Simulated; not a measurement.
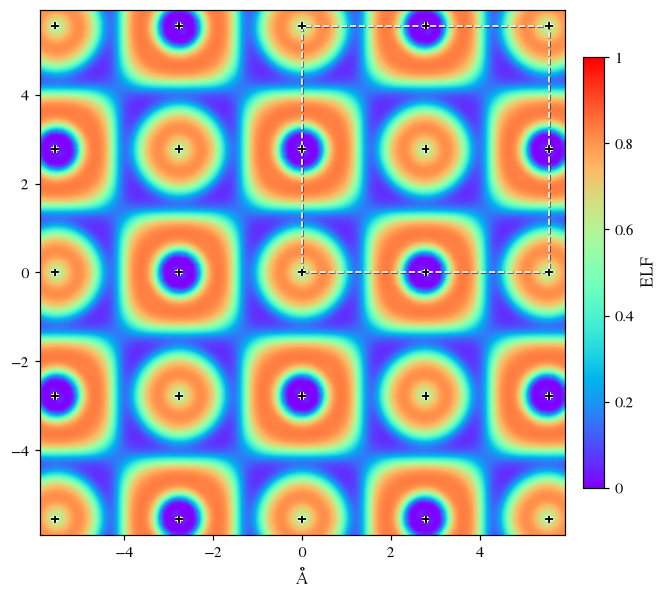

The ELF on a plane through atoms (crosses mark nuclei in the plane).

Computed with an electronic-structure code, Kohn-Sham DFT of a periodic cell, PBE, built-in PAW.

Candidates:
A. YbP, a = 5.55 Å, b = 5.55 Å, c = 5.55 Å, α = 90.00°, β = 90.00°, γ = 90.00°. Space group Fm-3m; computed pressure about 3 GPa in this cell; no Hubbard U on the f states and no spin–orbit coupling; spin-polarised.
B. SiO$_{2}$, a = 8.28 Å, b = 8.81 Å, c = 4.96 Å, α = 90.00°, β = 90.00°, γ = 90.00°. Space group Ama2; a structure from a database of computed crystals, not necessarily the ambient phase; computed pressure about 4 GPa in this cell.
C. HfO$_{2}$, a = 5.56 Å, b = 3.33 Å, c = 6.50 Å, α = 90.00°, β = 90.00°, γ = 90.00°. Space group Pnma; a structure from a database of computed crystals, not necessarily the ambient phase; computed pressure about 3 GPa in this cell.

Q: Which candidate gave the map?

A: Candidate A: YbP on the (010) plane of the conventional cell, which holds Yb and P. Yb–P (2.78 Å): the ELF peaks at about 0.85 in the valence shell of P, 0.9 Å from its nucleus, and is about 0.30 at the midpoint.

Time and hardware: 3 timed runs behind this (PBE single point; inputs of 2 to 12 atoms) needed 2 to 20 s of wall time each, on 2 to 4 threads of Arm Neoverse N1 or Arm Neoverse V2. The hosts were shared, so the times are rough. The program was a development build.
